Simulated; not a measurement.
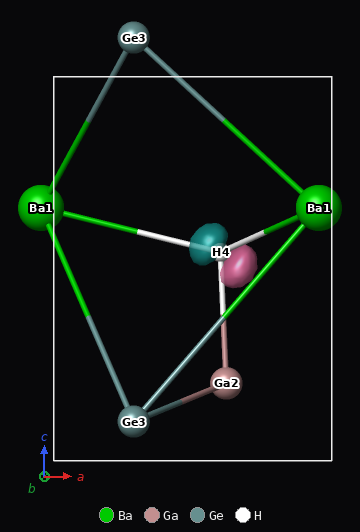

BaGaGeH: one atom of the 4-atom cell (and its periodic copies) was moved a little. Density after less density before, teal at +0.15 and pink at −0.15 e/Å³, seen along the b axis; cell a = 4.33 Å, b = 4.33 Å, c = 5.19 Å, α = 90.00°, β = 90.00°, γ = 120.00°. The lobes lie largely inside the PAW sphere, where the density is a smoothed one.

Space group P3m1.

These are results of DFT PBE, scalar-relativistic, plane waves, PAW, not measurements.

Question: Find the displaced atom and its direction.

Answer: H4 moved towards the teal lobe, up and to the left in the picture. In the run the shift was 0.10 Å roughly along [−2 −1 1] in the axes of the cell drawn.

Question: What restoring force does the calculation give for this move?

Answer: The force on it changes by 0.35 eV/Å along the move, against it: a stiffness of about 3.5 eV/Å² for this sublattice shift.

Run times: 63 s (moved atom) and 45 s (base cell), on 1 thread of Intel(R) Xeon(R) 6975P-C (Granite Rapids), with other jobs on the host.
